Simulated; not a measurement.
System: TiO₂.

Input

```
crystal:
  lattice:
    - [-4.3507577183, 4.3507577183, 1.8875555959]
    - [4.3507577183, -4.3507577183, 1.8875555959]
    - [4.3507577183, 4.3507577183, -1.8875555959]
  atoms:
    - { symbol: Ti, position: [0.292281705, 0.997144755, 0.28942646] }
    - { symbol: Ti, position: [0.002855245, 0.292281705, 0.29513695] }
    - { symbol: Ti, position: [0.997144755, 0.707718295, 0.70486305] }
    - { symbol: Ti, position: [0.707718295, 0.002855245, 0.71057354] }
    - { symbol: O, position: [0.498863825, 0.849215285, 0.34807911] }
    - { symbol: O, position: [0.16166202, 0.1596026, 0.32126462] }
    - { symbol: O, position: [0.150784715, 0.498863825, 0.64964854] }
    - { symbol: O, position: [0.1596026, 0.83833798, 0.99794058] }
    - { symbol: O, position: [0.8403974, 0.16166202, 0.00205942] }
    - { symbol: O, position: [0.849215285, 0.501136175, 0.35035146] }
    - { symbol: O, position: [0.83833798, 0.8403974, 0.67873538] }
    - { symbol: O, position: [0.501136175, 0.150784715, 0.65192089] }
hamiltonian:
  xc: pbe
  pseudopotentials: { kind: paw }
kpoints:
  mp_grid: { grid: [6, 6, 6] }
scf:
  occupations: { method: fermi_dirac, width: 0.05 }
output:
  forces: true
  stress: true
  eigenvalues: true
  write_density: true
  write_potential: true
  elf: true
  volumetric_format: npy
relax:
  f_tol: 0.01
  max_steps: 40
  cell: { stress_tol: 0.05 }
```

Run with:

```sh
dft run input.yaml --threads 4 --pin off --max-ram 11264MiB --backend cpu --events-out ev --progress --plain --runs-dir out
```

Below, planes, directions and counts refer to the conventional cell (a = 8.81 Å, b = 8.81 Å, c = 3.77 Å, α = 90.00°, β = 90.00°, γ = 90.00°).

The fields are those of the run's last geometry, not of the input's.

Space group I4/m; a cell that goes back to a database of computed crystals (as listed there, or changed since), not necessarily the ambient phase.

Computed with an electronic-structure code, Kohn-Sham DFT of a periodic cell, PBE, built-in PAW.

Q: What will maps of the valence pseudo-density and electron localisation function show?

A: Ti–O (1.77 Å): ρ is about 1.1 e/Å³ halfway; the ELF peaks at about 0.80 in the valence shell of O, 0.5 Å from its nucleus, and is about 0.25 at the midpoint (no shared electron pair shows on this line).
Ti–O (1.86 Å): ρ at the midpoint is about 0.89 e/Å³; the ELF peaks at about 0.85 in the valence shell of O, 0.6 Å from its nucleus, and is about 0.25 at the midpoint (no localised pair shows between them).
Ti–O (1.96 Å): ρ is about 0.71 e/Å³ halfway; the ELF peaks at about 0.80 in the valence shell of O, 0.6 Å from its nucleus, and is about 0.20 at the midpoint; no shared electron pair shows on this line.

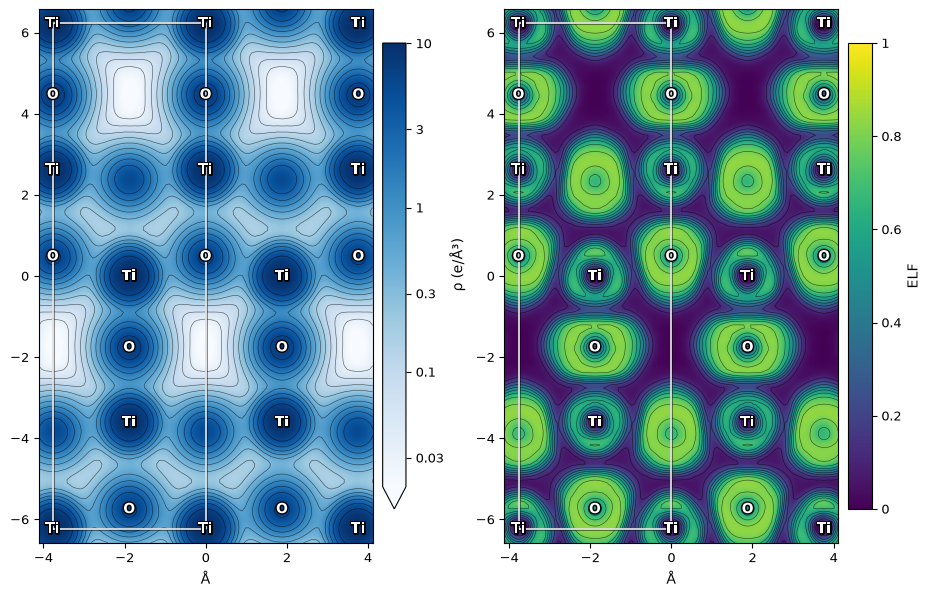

Computed valence pseudo-density and electron localisation function on the (11̄0) plane of the conventional cell, in this order. Atoms just off the plane (O, 0.3 Å away) can leave unmarked features too.

Core electrons are frozen (PAW), and the valence fields are smoothed inside the atomic spheres.

Timing: the PBE cell relaxation behind this (12 atoms in its input) needed 22 s on 4 threads of AMD EPYC 9R45 (Zen 5), with a peak memory of 0.73 GiB. The host was shared, so the time is rough. The program was a development build.
